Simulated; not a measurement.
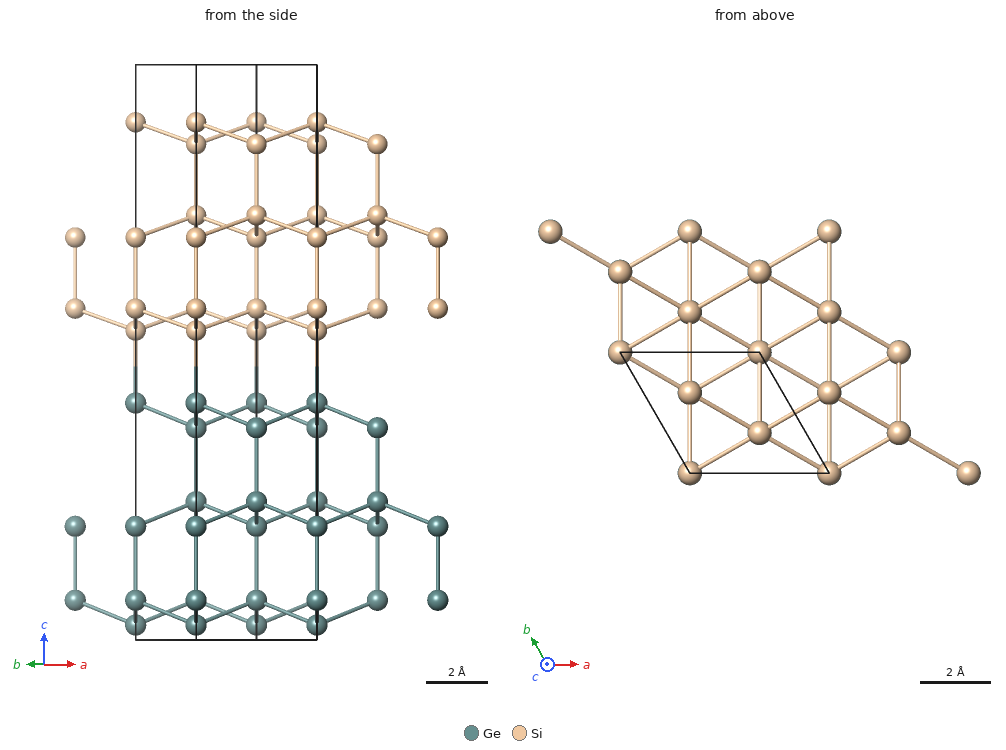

A ball-and-stick picture of a periodic stack of two materials, seen from the side and from above; the box is the simulation cell in a reduced setting, and 2×2 cells are drawn in the plane (a layer on the cell's face shows at both ends).

Which crystals and which planes make up the interface?

Ge (1 1 1) (Fd-3m, 6 atoms) and Si (1 1 1) (Fd-3m, 6 atoms).

Give the in-plane cell and the period of the stack.

The in-plane vectors are 4.01 and 4.01 Å long, those of Ge, to which Si is strained; the stack repeats after 19.1 Å.

The atoms and the stacking vector were relaxed with the program, DFT r2SCAN, scalar-relativistic, plane waves, PAW, the in-plane cell held. The two parents, named as they started, are listed structures, not always the stable forms, and thin layers can change their stacking on relaxation.

Run time: the r2SCAN cell relaxation behind this (12 atoms in its input) took 83 s (wall time) on 2 threads of AMD EPYC 9R45 (Zen 5), with a peak memory of 1.7 GiB. The host was shared, and the program was a development build.
